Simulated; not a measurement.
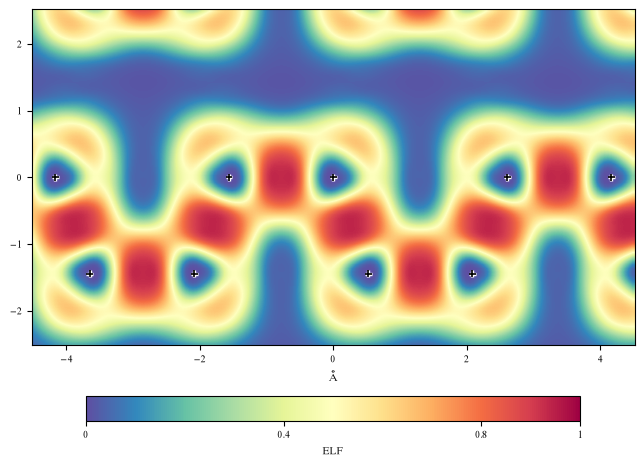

The electron localisation function on a plane through atoms (crosses mark nuclei in the plane).

All numbers below come from DFT r2SCAN, scalar-relativistic, plane waves, PAW.

Candidates:
A. C, a = 2.50 Å, b = 4.17 Å, c = 4.34 Å, α = 90.00°, β = 90.00°, γ = 90.00°. Space group P6₃/mmc.
B. Sn, a = 6.56 Å, b = 6.56 Å, c = 6.56 Å, α = 90.00°, β = 90.00°, γ = 90.00°. Space group Fd-3m; a cell that goes back to a database of computed crystals (as listed there, or changed since), not necessarily the ambient phase.
C. B₃As₃Pt (slab), a = 3.38 Å, b = 3.38 Å, c = 25.21 Å, α = 90.00°, β = 90.00°, γ = 120.00°. Relaxed with some atoms or directions held in place (force components of up to 0.9 eV/Å remain); the program warned that a starting moment wasn't kept; spin-polarised, but the moments vanished.

Which candidate gave the map?

Answer. Candidate A: C on the (100) plane of the calculation cell, which holds C. C–C (1.54 Å): the ELF peaks at about 0.95 between the atoms, as expected for localised, covalent bonding.

Cost: 3 timed runs behind this (inputs of 2 to 8 atoms) needed 6.7 s to 2.8 min of wall time each, on 1 to 2 threads of various Arm Neoverse and Intel Xeon processors. The hosts were shared with other jobs. The program was a development build.
